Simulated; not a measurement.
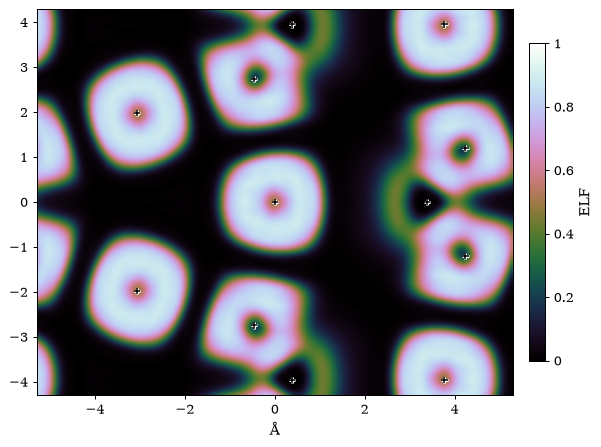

The ELF on a plane through atoms (crosses mark nuclei in the plane).

Theory: DFT, r2SCAN, plane waves, PAW.

Candidates:
A. K2SO4, a = 5.89 Å, b = 9.89 Å, c = 7.90 Å, α = 90.00°, β = 90.00°, γ = 90.00°. Space group Cmcm; a structure from a database of computed crystals, not necessarily the ambient phase; started from the database structure prototype, which need not be the ambient phase.
B. Li2CO3, a = 8.31 Å, b = 4.97 Å, c = 6.13 Å, α = 90.00°, β = 114.09°, γ = 90.00°. Space group C2/c; a structure from a database of computed crystals, not necessarily the ambient phase; started from the database structure prototype, which need not be the ambient phase.

Q: Which system is this?

A: Candidate A: K2SO4 on the (100) plane of the conventional cell, which holds K, S and O. S–O (1.48 Å): the ELF peaks at about 0.85 between the atoms. K–O (2.70 Å): the ELF is about 0 at the midpoint; an ionic contact with no shared pair.

Wall time of the runs: r2SCAN single point (14 atoms), 10 s; r2SCAN relaxation (12 atoms), 16 s. They ran on one NVIDIA H100 GPU, with 2 threads of AMD EPYC 7R13 (Zen 3). This isn't a like-for-like benchmark. The hosts were shared, so the times are rough. The program was a development build.
